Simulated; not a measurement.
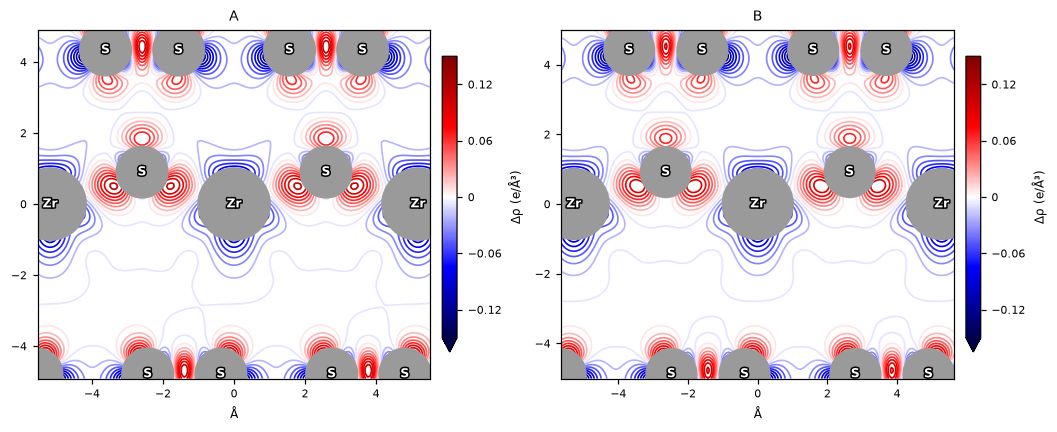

ZrS₃: deformation density on the (010) plane of the conventional cell at two volumes, with the same fractional coordinates and one colour scale. Grey discs cover the cores. Panel B has 106 % of the volume of panel A.

Space group P2_1/m; not relaxed (largest force 0.4 eV/Å). The cell comes from a database of computed structures, not from a measurement.

Method: DFT PBE, scalar-relativistic, plane waves, PAW.

What changes between the database cell and the scaled one?

Answer. From A to B, S–S goes from 2.06 to 2.10 Å, and Δρ at its midpoint from +0.12 to +0.11 e/Å³.
The pressure is 1.0 GPa in A and −3.9 GPa in B.
Bader charges in A: Zr +2.01 and S −1.07 to −0.47 e; in B: Zr +2.03 and S −1.08 to −0.47 e.
The rearranged charge is 0.24 e an atom in A and 0.24 e in B.
The scaled cell isn't relaxed: forces reach 0.5 eV/Å.

Run times: 81 s (base cell) and 76 s (scaled cell), on 2 threads of AMD EPYC 7R43 64-Core Processor (Zen 3), with other jobs on the host.
